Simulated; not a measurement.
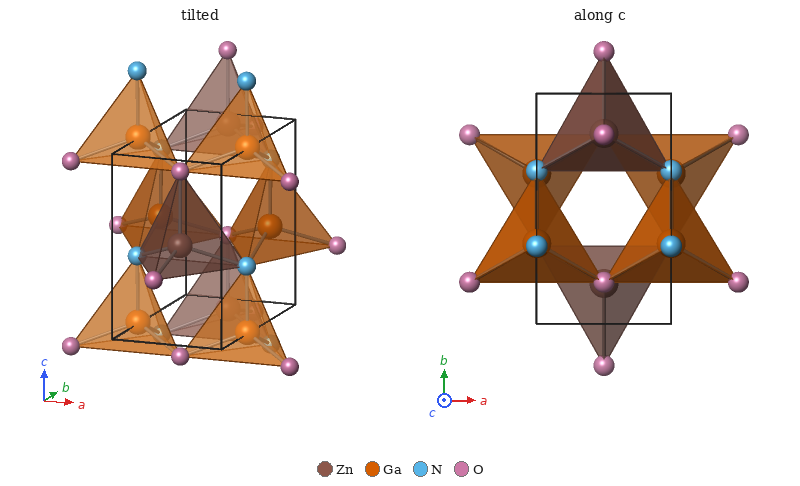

The crystal in a polyhedral representation, seen slightly off an axis and along the c axis. Lines trace the edges of the conventional unit cell. Some neighbours outside the box are added.

ZnGaNO, space group Pmc2_1 (No. 26), a = 3.227 Å, b = 5.541 Å, c = 5.230 Å, α = 90.00°, β = 90.00°, γ = 90.00°. Origin of the cell: a structure listed in the Materials Project. Earlier steps of the study, as a rule a relaxation of our own, may have changed the cell and positions, so they can lie some per cent off the listed ones. An electronic-structure calculation with the program was run on it.

This one geometry was computed with an electronic-structure code (DFT, plane waves, PAW) at five levels of theory: PBE0, HSE06, r2SCAN, PBE with spin-orbit coupling and PBE. It was relaxed beforehand with r2SCAN.

**Which level gives the highest pressure at this volume, and what does that say about its equilibrium volume?**

Highest: PBE with spin-orbit coupling (6.1 GPa) and PBE (6.1 GPa), which points to the largest equilibrium volume. Lowest, with the smallest volume: r2SCAN (0.0 GPa). Levels within 0.5 GPa of each other can't be told apart.

**How does the band gap change with the level of theory?**

PBE with spin-orbit coupling: a gap of 0.44 eV, indirect; PBE: a gap of 0.45 eV, indirect; r2SCAN: a gap of 0.80 eV, indirect; HSE06: a gap of 1.80 eV, indirect; PBE0: a gap of 2.50 eV, indirect.

**Collect the results in a table.**

| level | cutoff (eV) | k-mesh of the run's cell | gap (eV) | pressure (GPa) |
| --- | --- | --- | --- | --- |
| PBE0 | 420 | 4×4×4 | 2.50 | 0.6 |
| HSE06 | 420 | 4×4×4 | 1.80 | 0.8 |
| r2SCAN | 500 | 8×6×6 | 0.80 | 0.0 |
| PBE with spin-orbit coupling | 420 | 8×6×6 | 0.44 | 6.1 |
| PBE | 420 | 8×6×6 | 0.45 | 6.1 |

Gaps are taken on the k-mesh or band path of each run.

Cost: 5 timed runs behind this (inputs of 8 atoms) took 26 s to 5.3 min of wall time each (median 2.2 min), on 4 threads of Intel Xeon at 2.5 GHz (Skylake/Cascade Lake). Of these: PBE band structure, 26 s; r2SCAN single point, 40 s; HSE06 single point, 5 min; PBE0 single point, 5.3 min. Launch command: `dft run input.yaml --threads 4 --pin off --max-ram 5529MiB --backend cpu --events-out ev --progress --plain --runs-dir out`. This isn't a like-for-like benchmark. The hosts were shared with other jobs. The program was a development build.
